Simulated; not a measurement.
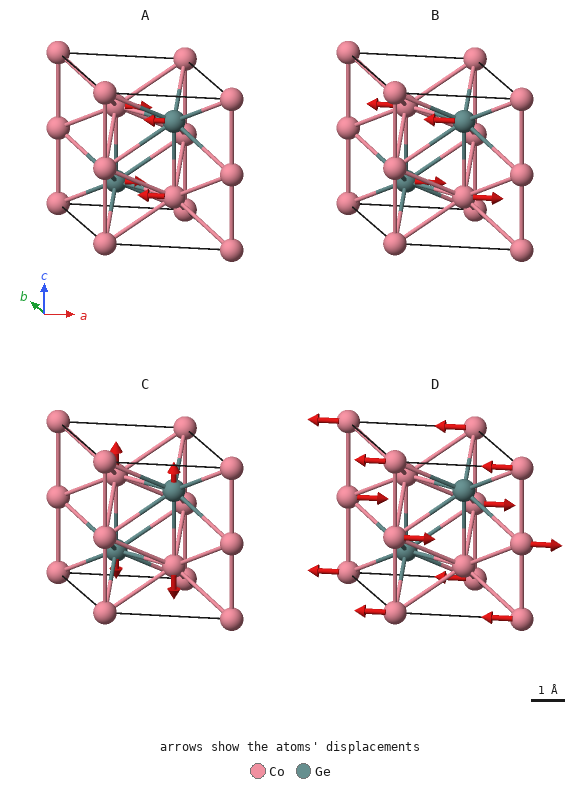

Four optical modes of a crystal of Co2Ge at the zone centre, in no order (one member of each degenerate set). The red arrows are the displacements of the atoms (eigenvector over the root of the mass), of arbitrary overall length and sign. Style: ball-and-stick. Shown: the cell of the calculation, slightly off an axis.

Method: DFT PBEsol, scalar-relativistic, plane waves, PAW. Set-up: plane-wave cutoff 420 eV; k-point mesh 12 × 12 × 10; occupations gaussian; smearing width 0.15 eV; no spin polarisation.

### Rank the modes by frequency, softest first.

B (121 cm⁻¹), D (178 cm⁻¹), C (247 cm⁻¹), A (324 cm⁻¹). B, E₂g: The Co (2a) atoms stay at rest; all motion is along a; atoms of one kind move against one another, with no net shift of any sublattice; the kinetic energy is shared as Ge 57 %, Co 43 %. D, E₂u: The Co (2d) and Ge atoms stay at rest; all motion is along a; atoms of one kind move against one another, with no net shift of their sublattice. C, B₁g: The Co (2a) atoms stay at rest; all motion is along c; atoms of one kind move against one another, with no net shift of any sublattice; the kinetic energy is shared as Co 55 %, Ge 45 %. A, E₂g: The Co (2a) atoms stay at rest; all motion is along a; atoms of one kind move against one another, with no net shift of any sublattice; the kinetic energy is shared as Co 57 %, Ge 43 %. The crystal is metallic in this run.

Limits of the set-up: an element that often carries a moment was run without spin polarisation.

Timing: the PBEsol phonon run behind this needed 6.1 min on 2 threads of Arm Neoverse V2, with a peak memory of 1.5 GiB. Command: `dft run input.yaml --threads 2 --pin off --max-ram 5120MiB --backend cpu --events-out ev --progress --plain --runs-dir out`. The host was shared, so the time is rough. The program was a development build.
